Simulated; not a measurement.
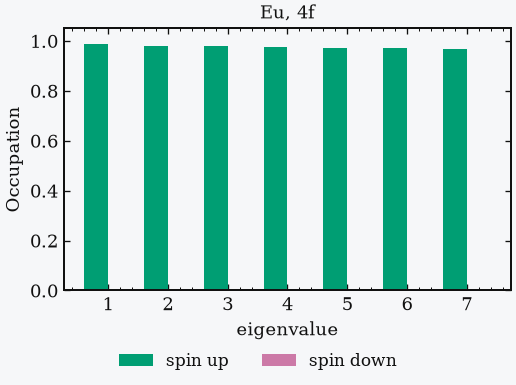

Eigenvalues of the local occupation matrix of the f shell (Löwdin-orthogonalised atomic projectors). System: EuAg2, space group Imma (No. 74), 6 atoms in the cell. Computed with an electronic-structure code: DFT PBE, scalar-relativistic, plane waves, PAW, spin-polarised, 4×4×4 k mesh, 420 eV cutoff, Gaussian smearing of 0.1 eV.

Counting eigenvalues over 0.6 as filled, Eu has 7 filled f states (f⁷), 7 up and 0 down; the eigenvalues sum to 6.9.

The run may have settled in a state above the lowest, so this need not be the ground state. The atoms aren't at rest in this cell (largest force 0.5 eV/Å), so the relaxed material can differ. The k mesh is coarse for this system. Spin-orbit coupling is left out, which matters for Eu. Open shells can settle in several states, and this one need not be the lowest.

Timing: the PBE single point behind this (6 atoms in its input) took 11 s of wall time on 8 threads of Arm Neoverse V1, with a peak memory of 0.99 GiB. The host was shared, so the time is rough. The program was a development build.
